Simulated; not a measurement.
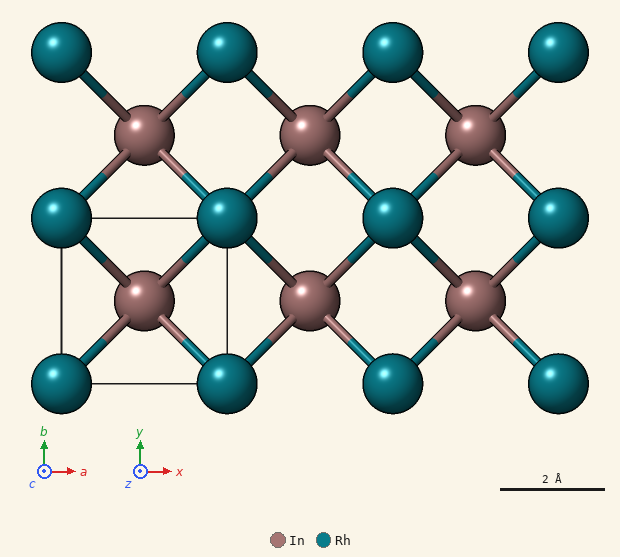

A scan of solid InRh (Pm-3m): the cell is strained along x alone, with the atoms kept at their fractional coordinates. x, y and z are the Cartesian axes of the input. The picture shows the reference cell. The picture is a ball-and-stick view of the cell of the calculation, repeated 3 × 2 × 2 with one cell outlined, seen along the c axis.

Level of theory: DFT r2SCAN, scalar-relativistic, plane waves, PAW. Set-up: plane-wave cutoff 500 eV; k-point mesh 16 × 16 × 16; occupations gaussian; smearing width 0.15 eV; no spin polarisation. Energies (free energies at the smearing named) are counted from the cell as listed in its source, which wasn't relaxed.

```xyz
2
Lattice="3.1960 0.0000 0.0000 0.0000 3.1960 0.0000 0.0000 0.0000 3.1960" Properties=species:S:1:pos:R:3 pbc="T T T"
In    1.5980    1.5980    1.5980
Rh    0.0000    0.0000    0.0000
```

What energies does the calculation give (the strain: −0.0200, −0.0150, −0.0100, −0.0050, 0.0000, 0.0050, 0.0100, 0.0150, 0.0175, 0.0200)?

```csv
strain,energy change (meV/atom)
−0.0200,6.68
−0.0150,4.17
−0.0100,2.26
−0.0050,0.90
0.0000,0.00
0.0050,−0.49
0.0100,−0.60
0.0150,−0.36
0.0175,−0.10
0.0200,0.24
```

Of the computed points the lowest is at the strain 0.01, −0.60 meV/atom. At the ends of the scan the energy is 6.68 meV/atom (−0.02) and 0.24 meV/atom (0.02). The unrelaxed reference is under a pressure of 1.3 GPa, which tilts the curve. The distortion takes the space group from Pm-3m to P4/mmm. At the strain −0.02 the cell of the drawing goes a 3.196 → 3.132 Å.

The computed profile:

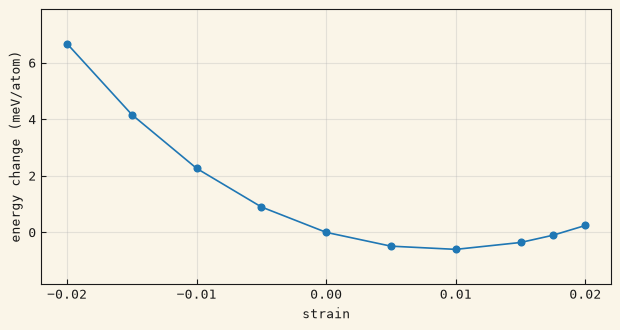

Cost: 10 of the runs behind this (r2SCAN single point; inputs of 2 atoms) needed 12 to 35 s of wall time each (median 28 s), on one thread of Arm Neoverse V1. Launch command: `dft run input.yaml --threads 1 --pin off --max-ram 2560MiB --backend cpu --events-out ev --progress --plain --runs-dir out`. The hosts were shared, so the times are rough. The program was a development build.
